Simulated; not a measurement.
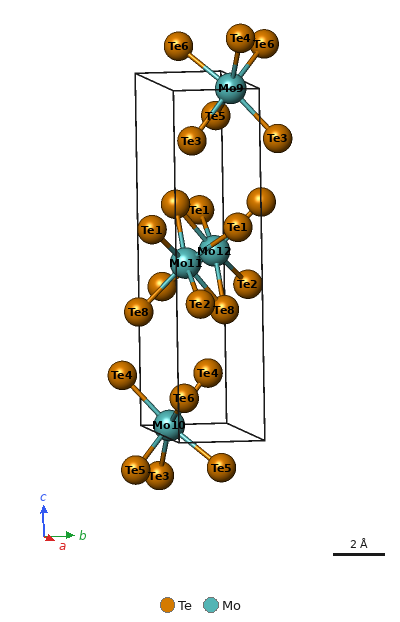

**Figure 1.** The structure of run A (ball-and-stick view of the cell of the calculation, seen slightly off an axis; bonded neighbours outside the cell are drawn too; atoms are numbered from 1 in the order of the input).

## Two runs on MoTe2

System: MoTe2 (12 atoms in the cell).
Method of run A: Kohn-Sham DFT of a periodic cell, PBEsol with D3(BJ), built-in PAW, no spin polarisation.

The structure derives from an entry of the Crystallography Open Database. Text and figures count atoms from 1; the logs count them from 0 in places.

### Input file, run A
```yaml
crystal:
  lattice:
    - [6.33, 0.0, 0.0]
    - [0.0, 3.469, 0.0]
    - [-0.9467947088, 0.0, 13.8276237937]
  atoms:
    - { symbol: Te, position: [0.9437, 0.75, 0.6045] }
    - { symbol: Te, position: [0.0563, 0.25, 0.3955] }
    - { symbol: Te, position: [0.903, 0.25, 0.8514] }
    - { symbol: Te, position: [0.097, 0.75, 0.1486] }
    - { symbol: Te, position: [0.4112, 0.75, 0.8955] }
    - { symbol: Te, position: [0.5888, 0.25, 0.1045] }
    - { symbol: Te, position: [0.4432, 0.25, 0.6484] }
    - { symbol: Te, position: [0.5568, 0.75, 0.3516] }
    - { symbol: Mo, position: [0.8167, 0.75, 0.9926] }
    - { symbol: Mo, position: [0.1833, 0.25, 0.0074] }
    - { symbol: Mo, position: [0.6819, 0.25, 0.4934] }
    - { symbol: Mo, position: [0.3181, 0.75, 0.5066] }
hamiltonian:
  xc: pbesol
  pseudopotentials: { kind: paw }
  dispersion: d3bj
kpoints:
  mp_grid: { grid: [4, 8, 2] }
scf:
  occupations: { method: fermi_dirac, width: 0.05 }
output:
  forces: true
  stress: true
relax:
  f_tol: 0.01
  max_steps: 40
  cell: { stress_tol: 0.05 }
```

Command:
```bash
dft run input.yaml --threads 4 --pin off --max-ram 11264MiB --backend cpu --events-out ev --progress --plain --runs-dir out
```

Hardware: 4 threads of Intel Xeon @ 2.50GHz (Skylake/Cascade Lake), 189 GiB of memory available, shared host.

### Output, shortened to warnings, some set-up lines, iterations and results (run A)
```
Basis set: ecut = 420 eV, 5919 PW (Γ), exchange–correlation on 90×48×192 points (8 copies of the dense FFT grid, shifted against one another)
Symmetry: 4 space group operations
k-points: 30 of 64
Initial density: superposition of atomic densities (neutral atoms: chi_scale 0, normalization atom), corrected by the library's trained network
[...]
SCF iter   1: F=—  HF=-74811.266759 eV  |F-HF|=—  |Δ(HF+E_count)|=         —  Δρ=6.09e-3  dr2=1.69e-1  ethr=1.77e-3  ⟨swp⟩=6.0  Hψ=12161  notcnv=0  defer=32
SCF iter   2: F=—  HF=-74811.284838 eV  |F-HF|=—  |Δ(HF+E_count)|=   1.81e-2  Δρ=5.28e-3  dr2=2.52e-1  ethr=9.21e-5  ⟨swp⟩=2.9  Hψ=5609  notcnv=0  defer=226
SCF iter   3: F=—  HF=-74811.257008 eV  |F-HF|=—  |Δ(HF+E_count)|=   2.78e-2  Δρ=9.61e-4  dr2=9.72e-3  ethr=9.21e-5  ⟨swp⟩=2.0  Hψ=4192  notcnv=0  defer=226
SCF iter   4: F=—  HF=-74811.255870 eV  |F-HF|=—  |Δ(HF+E_count)|=   1.14e-3  Δρ=1.97e-4  dr2=1.92e-4  ethr=5.28e-6  ⟨swp⟩=2.0  Hψ=3892  notcnv=0  defer=226
SCF iter   5: F=—  HF=-74811.255804 eV  |F-HF|=—  |Δ(HF+E_count)|=   6.54e-5  Δρ=4.29e-5  dr2=9.09e-6  ethr=1.04e-7  ⟨swp⟩=2.0  Hψ=5751  notcnv=0  defer=226
[... 58 lines ...]
SCF iter   4: F=—  HF=-74811.719208 eV  |F-HF|=—  |Δ(HF+E_count)|=   2.25e-8  Δρ=8.43e-7  dr2=2.72e-9  ethr=4.60e-11  ⟨swp⟩=2.0  Hψ=4417  notcnv=0
SCF iter   5: F=—  HF=-74811.719208 eV  |F-HF|=—  |Δ(HF+E_count)|=  9.31e-10  Δρ=1.87e-7  dr2=4.38e-10  ethr=1.48e-12  ⟨swp⟩=2.7  Hψ=5688  notcnv=0
SCF iter   6: F=-74811.719208 eV  HF=-74811.719208 eV  |F-HF|=7.28e-11  |Δ(HF+E_count)|=  5.82e-11  Δρ=7.15e-8  dr2=6.67e-11  ethr=1.00e-12  ⟨swp⟩=4.1  Hψ=9961  notcnv=0
SCF 8 converged in 6 iterations: F = -74811.719208 eV  dr2 = 6.67e-11
relax step   8: F+E_penalty+E_count = -74811.71920809 eV  Δ(F+E_penalty+E_count) = +5.313e-3 eV  max|allowed force component| = 3.471e-3 eV/Å  Δτ_max = 0.0000 Å  P = -0.008 …
basis re-selected at this cell: Δ(F+E_penalty+E_count) = +5.313e-3 eV, ΔP = -0.002 GPa vs the last step (what re-selecting the basis moved, of the pressure what is left beyond the Pulay correction that the steps carried, after the strain that the cell walked since its last selection, with what the …
SCF converged after 6 iterations
Free energy (F): -74811.719208 eV
Harris-Foulkes:  -74811.719208 eV  (|F-HF|=7.28e-11)
Internal energy: -74811.683755 eV  (E = F + TS)
E sigma→0 (E₀):  -74811.701482 eV
Entropy (-TS):   -0.035453 eV (-2.954 meV/atom)
Fermi energy:    14.283113 eV
--- Per-component energies (eV) ---
  E_band       = -2034.940554
  E_kinetic    = 3235.023289
  E_local      = -13032.204445  (includes V_loc(G=0)·N_el)
  E_nonlocal   = -1878.389051
  E_hartree    = 7515.418479
  E_xc         = -1727.535517
  E_vxc        = -1761.905089  (∫ρ·V_xc dr)
  E_paw        = -49257.445182  (= ΣΔE_a)
  E_vpaw       = -3628.301198  (= ΣTr[D̂ρ^β])
  E_aug_tail   = -0.001369  (compensation charges beyond the density's cutoff)
  E_ewald      = -19663.659327
  E_disp       = -6.726352  (pairwise vdW)
  E_core_change = 3.835719  (= ΣΔE_core)
  E_smearing   = -0.035453  (= −TS)
  E_closure    = 0.000000  (closes the sum)
  Σ components = -74811.719208   (vs F -74811.719208, Δ=0.00e0)
--- Forces (eV/Å), atoms counted from 1 ---
  atom   1  Te    -0.00149133     0.00000000    -0.00134379
  atom   2  Te     0.00149133    -0.00000000     0.00134379
  atom   3  Te    -0.00039039    -0.00000000     0.00125547
  atom   4  Te     0.00039039     0.00000000    -0.00125547
  atom   5  Te    -0.00159791     0.00000000     0.00100950
  atom   6  Te     0.00159791    -0.00000000    -0.00100950
  atom   7  Te     0.00154598    -0.00000000    -0.00115095
  atom   8  Te    -0.00154598     0.00000000     0.00115095
  atom   9  Mo    -0.00064934    -0.00000000    -0.00100448
  atom  10  Mo     0.00064934     0.00000000     0.00100448
  atom  11  Mo     0.00347075     0.00000000     0.00064215
  atom  12  Mo    -0.00347075    -0.00000000    -0.00064215
  max |Σ_I F_I| component: 4.34e-19 eV/Å
--- Stress (GPa, compression-positive) ---
[...]
```

Run B used a changed input.

### The two runs side by side

```csv
quantity,run A,run B
outcome,converged,converged
free energy per atom (eV),−6234.3099,−6233.7689
"energy per atom, smearing taken to zero (eV)",−6234.3085,−6233.7675
pressure (GPa),−0.01,−0.01
volume per atom (Å³),22.92,24.75
largest force (eV/Å),0.004,0.006
SCF iterations,52,53
irreducible k-points,30,30
wall time (shared host),2.8 min,2.7 min
```

Which change of the input explains these differences?

The change (lines with − go, lines with + come):
```diff
-  dispersion: d3bj
```

The total energies belong to different models, so their difference says nothing on which is more stable or more accurate. The volume per atom goes from 22.92 to 24.75 Å³. The SCF takes 53 iterations over all geometry steps against 52.

### Output, shortened to warnings, some set-up lines, iterations and results (run B)
```
Basis set: ecut = 420 eV, 5919 PW (Γ), exchange–correlation on 90×48×192 points (8 copies of the dense FFT grid, shifted against one another)
Symmetry: 4 space group operations
k-points: 30 of 64
Initial density: superposition of atomic densities (neutral atoms: chi_scale 0, normalization atom), corrected by the library's trained network
[...]
SCF iter   1: F=—  HF=-74805.205906 eV  |F-HF|=—  |Δ(HF+E_count)|=         —  Δρ=6.09e-3  dr2=1.69e-1  ethr=1.77e-3  ⟨swp⟩=6.0  Hψ=12161  notcnv=0  defer=32
SCF iter   2: F=—  HF=-74805.223986 eV  |F-HF|=—  |Δ(HF+E_count)|=   1.81e-2  Δρ=5.28e-3  dr2=2.52e-1  ethr=9.21e-5  ⟨swp⟩=2.9  Hψ=5609  notcnv=0  defer=226
SCF iter   3: F=—  HF=-74805.196156 eV  |F-HF|=—  |Δ(HF+E_count)|=   2.78e-2  Δρ=9.61e-4  dr2=9.72e-3  ethr=9.21e-5  ⟨swp⟩=2.0  Hψ=4192  notcnv=0  defer=226
SCF iter   4: F=—  HF=-74805.195017 eV  |F-HF|=—  |Δ(HF+E_count)|=   1.14e-3  Δρ=1.97e-4  dr2=1.92e-4  ethr=5.28e-6  ⟨swp⟩=2.0  Hψ=3892  notcnv=0  defer=226
SCF iter   5: F=—  HF=-74805.194952 eV  |F-HF|=—  |Δ(HF+E_count)|=   6.54e-5  Δρ=4.29e-5  dr2=9.09e-6  ethr=1.04e-7  ⟨swp⟩=2.0  Hψ=5751  notcnv=0  defer=226
[... 59 lines ...]
SCF iter   3: F=—  HF=-74805.227111 eV  |F-HF|=—  |Δ(HF+E_count)|=   6.20e-8  Δρ=2.42e-6  dr2=4.65e-8  ethr=5.91e-11  ⟨swp⟩=2.0  Hψ=5976  notcnv=0
SCF iter   4: F=—  HF=-74805.227111 eV  |F-HF|=—  |Δ(HF+E_count)|=   4.85e-9  Δρ=6.30e-7  dr2=1.33e-9  ethr=2.53e-11  ⟨swp⟩=2.2  Hψ=4194  notcnv=0
SCF iter   5: F=-74805.227111 eV  HF=-74805.227111 eV  |F-HF|=2.91e-11  |Δ(HF+E_count)|=  4.80e-10  Δρ=1.29e-7  dr2=3.13e-11  ethr=1.00e-12  ⟨swp⟩=3.0  Hψ=13082  notcnv=0
SCF 8 converged in 5 iterations: F = -74805.227111 eV  dr2 = 3.13e-11
relax step   8: F+E_penalty+E_count = -74805.22711147 eV  Δ(F+E_penalty+E_count) = +1.280e-3 eV  max|allowed force component| = 5.742e-3 eV/Å  Δτ_max = 0.0000 Å  P = -0.012 …
basis re-selected at this cell: Δ(F+E_penalty+E_count) = +1.280e-3 eV, ΔP = +0.001 GPa vs the last step (what re-selecting the basis moved, of the pressure what is left beyond the Pulay correction that the steps carried, after the strain that the cell walked since its last selection, with what the …
SCF converged after 5 iterations
Free energy (F): -74805.227111 eV
Harris-Foulkes:  -74805.227111 eV  (|F-HF|=2.91e-11)
Internal energy: -74805.192050 eV  (E = F + TS)
E sigma→0 (E₀):  -74805.209581 eV
Entropy (-TS):   -0.035062 eV (-2.922 meV/atom)
Fermi energy:    12.800076 eV
--- Per-component energies (eV) ---
  E_band       = -2281.356844
  E_kinetic    = 3223.311859
  E_local      = -14797.645276  (includes V_loc(G=0)·N_el)
  E_nonlocal   = -1879.533995
  E_hartree    = 8277.278367
  E_xc         = -1721.937458
  E_vxc        = -1754.464733  (∫ρ·V_xc dr)
  E_paw        = -49256.730506  (= ΣΔE_a)
  E_vpaw       = -3627.579605  (= ΣTr[D̂ρ^β])
  E_aug_tail   = -0.001269  (compensation charges beyond the density's cutoff)
  E_ewald      = -18653.769490
  E_core_change = 3.835719  (= ΣΔE_core)
  E_smearing   = -0.035062  (= −TS)
  E_closure    = 0.000000  (closes the sum)
  Σ components = -74805.227111   (vs F -74805.227111, Δ=0.00e0)
--- Forces (eV/Å), atoms counted from 1 ---
  atom   1  Te    -0.00182874     0.00000000     0.00395915
  atom   2  Te     0.00182874    -0.00000000    -0.00395915
  atom   3  Te    -0.00105291     0.00000000     0.00041173
  atom   4  Te     0.00105291    -0.00000000    -0.00041173
  atom   5  Te     0.00246602     0.00000000    -0.00408611
  atom   6  Te    -0.00246602     0.00000000     0.00408611
  atom   7  Te    -0.00047523     0.00000000     0.00052874
  atom   8  Te     0.00047523    -0.00000000    -0.00052874
  atom   9  Mo    -0.00129666    -0.00000000     0.00574156
  atom  10  Mo     0.00129666     0.00000000    -0.00574156
  atom  11  Mo     0.00205757     0.00000000    -0.00074550
  atom  12  Mo    -0.00205757    -0.00000000     0.00074550
  max |Σ_I F_I| component: 8.67e-19 eV/Å
--- Stress (GPa, compression-positive) ---
       -0.027741      -0.000000       0.004549
       -0.000000      -0.005196      -0.000000
        0.004549      -0.000000      -0.003199
  P = ⅓ Tr σ = -0.0120 GPa (-0.120 kbar)
[...]
```
